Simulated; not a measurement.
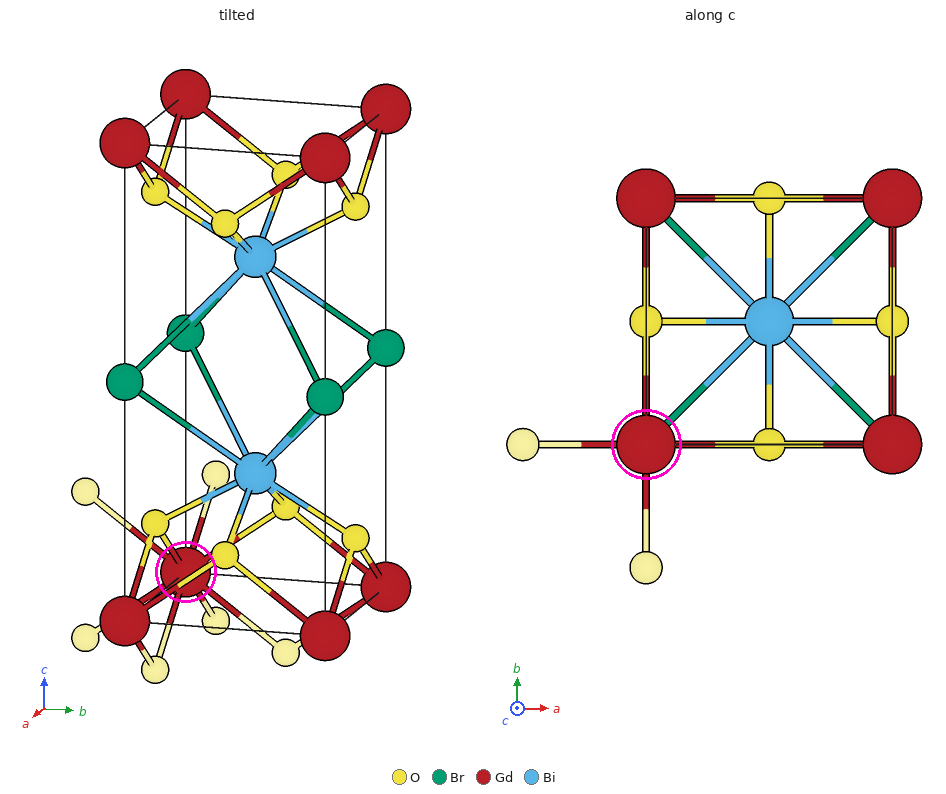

Crystal structure, ball-and-stick style, seen slightly off an axis and along the c axis. The frame is the conventional unit cell; atoms at its boundary are shown with their periodic copies. The neighbours of the ringed atom that lie outside the box are added in fainter colours.

Q: What is the formula unit?

A: GdBi2BrO4. The cell holds 1 Gd, 2 Bi, 1 Br, 4 O, counting shared atoms by their share.

Q: One atom is circled. What is it, and what surrounds it?

A: It is the only gadolinium atom in the cell, bonded to eight O in a cubic arrangement.

Q: Which crystal system and lattice type is this?

A: Primitive tetragonal.

Q: State the space group and its number.

A: P4/mmm (No. 123), with O on 4i, Br on 1b, Gd on 1a and Bi on 2h.

The structure was taken from a structure as deposited in the Crystallography Open Database. Earlier steps of the study may have refined or changed the cell and positions. It was run through an electronic-structure code as a DFT input.

Cost: the run behind this (8 atoms in its input) took 18 s of wall time on 2 threads (processor not recorded). The program was a development build.
